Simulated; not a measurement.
**Ba$_{6}$Ti$_{5}$BO$_{18}$ (cell with a defect): density, localisation and related maps**

The calculation's input:

```
crystal:
  lattice:
    - [3.9499158408, 0.0, -5.6773134618]
    - [-3.9499158408, 0.0, -5.6773134618]
    - [0.0, 8.4853537587, -2.8386567309]
  atoms:
    - { symbol: Ba, position: [0.33151737, 0.33151737, 0.6666666667] }
    - { symbol: Ba, position: [0.1648507034, 0.1648507034, 0.3333333333] }
    - { symbol: Ba, position: [0.9981840367, 0.9981840367, 0.0] }
    - { symbol: Ba, position: [0.83151737, 0.83151737, 0.6666666667] }
    - { symbol: Ba, position: [0.6648507034, 0.6648507034, 0.3333333333] }
    - { symbol: Ba, position: [0.4981840367, 0.4981840367, 1.0] }
    - { symbol: B, position: [0.8250937907, 0.3250937907, 0.6666666667], spin: 0.143 }
    - { symbol: Ti, position: [0.658427124, 0.158427124, 0.3333333333] }
    - { symbol: Ti, position: [0.4917604574, 0.9917604574, 0.0] }
    - { symbol: Ti, position: [0.3250937907, 0.8250937907, 0.6666666667] }
    - { symbol: Ti, position: [0.158427124, 0.658427124, 0.3333333333] }
    - { symbol: Ti, position: [0.9917604574, 0.4917604574, 0.0] }
    - { symbol: O, position: [0.6744531235, 0.1744531235, 0.8303859366], spin: 0.143 }
    - { symbol: O, position: [0.5077864568, 0.0077864568, 0.4970526033] }
    - { symbol: O, position: [0.3411197902, 0.8411197902, 0.16371927] }
    - { symbol: O, position: [0.1744531235, 0.6744531235, 0.8303859366] }
    - { symbol: O, position: [0.0077864568, 0.5077864568, 0.4970526033], spin: 0.143 }
    - { symbol: O, position: [0.8411197902, 0.3411197902, 0.16371927] }
    - { symbol: O, position: [0.7563127585, 0.2563127585, 0.5029473967], spin: 0.143 }
    - { symbol: O, position: [0.5896460918, 0.0896460918, 0.1696140634] }
    - { symbol: O, position: [0.4229794252, 0.9229794252, 0.83628073] }
    - { symbol: O, position: [0.2563127585, 0.7563127585, 0.5029473967] }
    - { symbol: O, position: [0.0896460918, 0.5896460918, 0.1696140634] }
    - { symbol: O, position: [0.9229794252, 0.4229794252, 0.83628073], spin: 0.143 }
    - { symbol: O, position: [0.5893396239, 0.5893396239, 0.6666666667], spin: 0.143 }
    - { symbol: O, position: [0.4226729573, 0.4226729573, 0.3333333333] }
    - { symbol: O, position: [0.2560062906, 0.2560062906, 1.0] }
    - { symbol: O, position: [0.0893396239, 0.0893396239, 0.6666666667], spin: 0.143 }
    - { symbol: O, position: [0.9226729573, 0.9226729573, 0.3333333333] }
    - { symbol: O, position: [0.7560062906, 0.7560062906, 1.0] }
  host:
    lattice:
      - [3.9499158408, 0.0, 0.0]
      - [0.0, 2.8284512529, 2.8386567309]
      - [0.0, -2.8284512529, 2.8386567309]
    atoms:
      - { symbol: Ba, position: [0.0, 0.0036319266, 0.0036319266] }
      - { symbol: Ti, position: [0.5, 0.5164790853, 0.5164790853] }
      - { symbol: O, position: [0.5, 0.9814796896, 0.4903218797] }
      - { symbol: O, position: [0.5, 0.4903218797, 0.9814796896] }
      - { symbol: O, position: [0.0, 0.4879874188, 0.4879874188] }
basis:
  ecutwfc: 420
  xc_grid: 2
kpoints:
  mp_grid: { grid: [2, 2, 2], shift: [0.5, 0.5, 0.5] }
hamiltonian:
  xc: pbesol
scf:
  occupations: { method: gaussian, width: 0.02 }
  lower_state_search: "off"
output:
  forces: true
  stress: false
  eigenvalues: true
  populations: true
  charged_corrections: { defect_position: [0.82509379, 0.32509379, 0.66666667] }
  write_density: true
  write_potential: true
  elf: true
  volumetric_format: npy
magnetization:
  spin_polarized: true
relax:
  adjacent_minimum: "off"
  f_tol: 0.03
  max_steps: 40
```

Launched as:

```sh
dft run input.yaml --threads 8 --pin off --max-ram 16384MiB --backend cpu --events-out ev --progress --plain --runs-dir out
```

The fields are those of the run's last geometry, not of the input's.

Spin-polarised.

Computed with DFT PBEsol, scalar-relativistic, plane waves, PAW.

In a PAW calculation such maps are meaningful between the atoms, not at the nuclei.

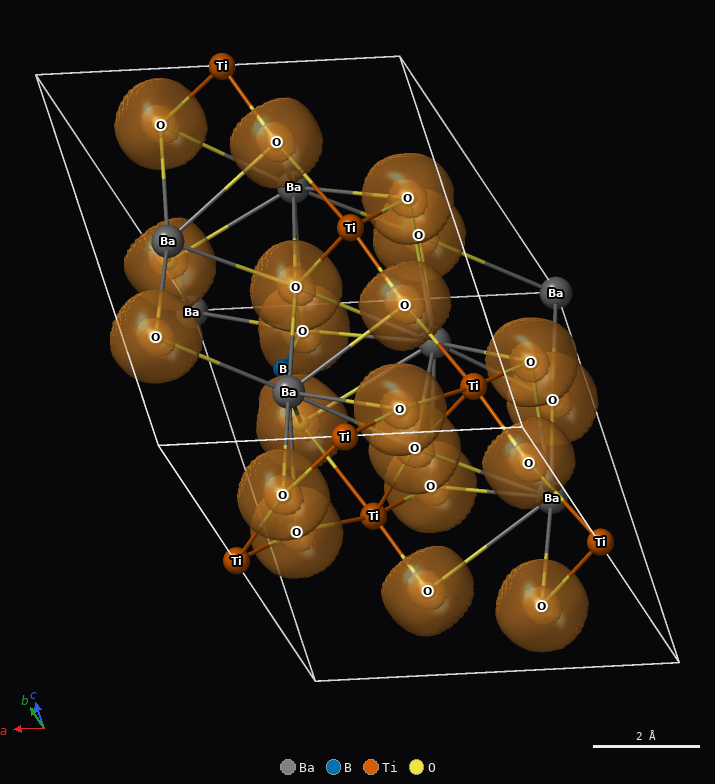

Figure 1. Isosurface of the ELF at 0.7 (orange), seen at an oblique angle. Core shells and regions of very low density are left out. Sticks mark near contacts.

Describe the localisation domains.

Answer. The surface consists of two regions on O in which the atom's valence shell and bonds are merged and 16 regions wrapped around O (the valence shell of each), counted in one cell of 30 atoms. Any copies at cell faces, edges or corners count once.


B–O (1.31 Å): the ELF peaks at about 0.85 between the atoms. Ti–O (1.77 Å): the ELF peaks at about 0.80 in the valence shell of O, 0.6 Å from its nucleus, and is about 0.30 at the midpoint (no localised pair shows between them).

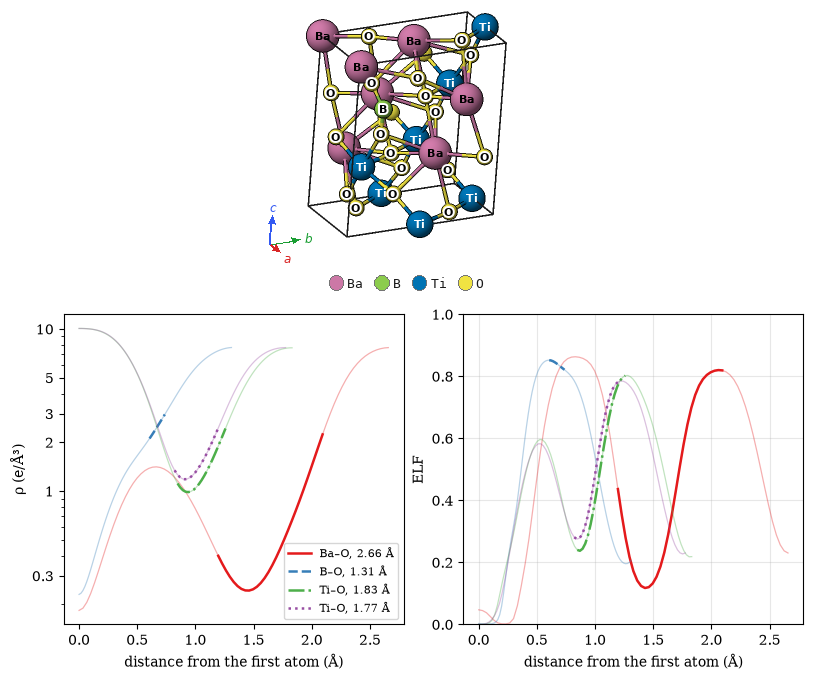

Figure 2. Valence charge density (pseudo) and electron localisation function along straight lines between neighbouring atoms. Thin, pale parts lie inside the atomic spheres. The structure is drawn too.

Compare the contacts.

Answer. Ba–O (2.66 Å): ρ is about 0.28 e/Å³ halfway, with its minimum of 0.24 e/Å³ about 1.5 Å from Ba; the ELF is about 0.15 at the midpoint (no localised pair shows between them).
B–O (1.31 Å): ρ is about 2.4 e/Å³ halfway; the ELF peaks at about 0.85 between the atoms.
Ti–O (1.83 Å): ρ at the midpoint is about 0.99 e/Å³; the ELF peaks at about 0.80 in the valence shell of O, 0.5 Å from its nucleus, and is about 0.25 at the midpoint (no localised pair shows between them).
Ti–O (1.77 Å): the density is about 1.2 e/Å³ at the midpoint; the ELF peaks at about 0.80 in the valence shell of O, 0.6 Å from its nucleus, and is about 0.30 at the midpoint: no localised pair shows between them.

Does the calculation make it a metal, or give it a gap?

Answer. It has no gap at the Fermi level at this level of theory.

The PBEsol relaxation behind this (30 atoms in its input) took 3 min on 8 threads of Arm Neoverse V1, with a peak memory of 1.9 GiB. The machine was shared, so the time is rough. The program was a development build.
